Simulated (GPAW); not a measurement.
System: antifluorite-type Li$_{2}$Se, space group Fm-3m, 3 atoms in the primitive cell. Cell and atoms are relaxed at each pressure; at 0 GPa, cubic a = 5.953 Å. Level of theory: PBEsol, PAW data sets generated in the run's folder for this functional, no spin polarisation, no spin-orbit coupling, 8×8×8 k mesh, 800 eV cutoff; code GPAW.

At 0 GPa the lowest conduction levels at the points plotted lie 2.82 eV (X), 3.35 eV (Γ), 4.00 eV (K) and 5.06 eV (W) above the valence top at Γ.

How does each level move from 0 GPa to 10 GPa?

X falls by 0.24 eV, Γ rises by 0.89 eV, K rises by 0.03 eV and W rises by 0.23 eV. Straight lines through the points have slopes of −23 at X, +89 at Γ, +3 at K and +22 at W (meV per GPa). The points bend away from straight lines by up to 0.03 eV, so these are means over the range. The lowest is the one at X, over the whole range, so among these points the gap stays indirect.

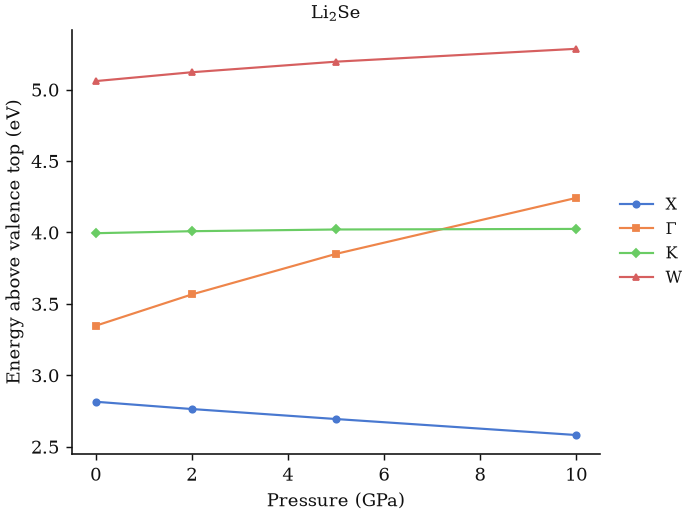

Lowest conduction level at each named k point, counted from the valence-band top at Γ.

| pressure | X (eV) | Γ (eV) | K (eV) | W (eV) | volume (Å³/atom) |
| --- | --- | --- | --- | --- | --- |
| 0 GPa | 2.82 | 3.35 | 4.00 | 5.06 | 17.58 |
| 2 GPa | 2.76 | 3.57 | 4.01 | 5.12 | 16.71 |
| 5 GPa | 2.69 | 3.85 | 4.02 | 5.20 | 15.72 |
| 10 GPa | 2.58 | 4.24 | 4.03 | 5.29 | 14.52 |

Later steps reuse the first step's grids. Spin-orbit coupling is left out, which matters for Se. LDA, GGA and most meta-GGA functionals understate gaps.

Timing: 4 timed runs behind this (PBEsol cell relaxation; inputs of 3 atoms) needed 54 to 72 s of wall time each, on one thread of Arm Neoverse V1. The hosts were shared, so the times are rough.
